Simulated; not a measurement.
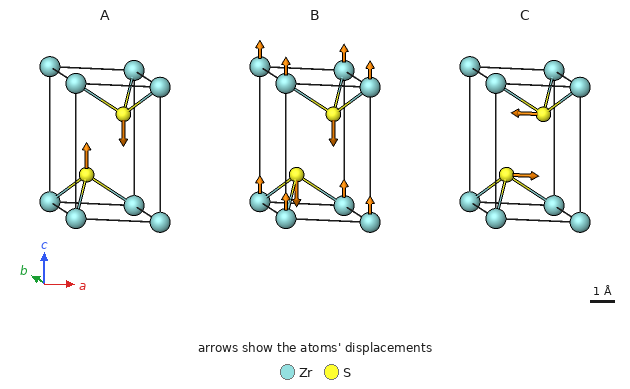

Modes of a crystal of ZrS2 at 0.98 times its rest volume, space group P-3m1 (No. 164), at the zone centre (one member of each degenerate set). The orange arrows give the relative displacements of the atoms. The picture is a ball-and-stick view of the cell of the calculation, seen slightly off an axis.

Theory: DFT PBEsol, scalar-relativistic, plane waves, PAW.

Frequencies are those without the non-analytic (LO–TO) term.

**Give the symmetry species and the selection rules of each.**

A is A₁g, Raman-active by symmetry (315 cm⁻¹). B is A₂u, infrared-active by symmetry (324 cm⁻¹). C is E_g, Raman-active by symmetry (251 cm⁻¹). The crystal has a centre of inversion, so no mode is both.

Limits of the set-up: without a dispersion correction the spacing of layers or molecules that only dispersion holds together is unreliable.

Time and hardware: the PBEsol phonon run behind this needed 1.8 min on one thread of AMD EPYC 9R45 (Zen 5), with a peak memory of 1.4 GiB. The host was shared, so the time is rough. The program was a development build.
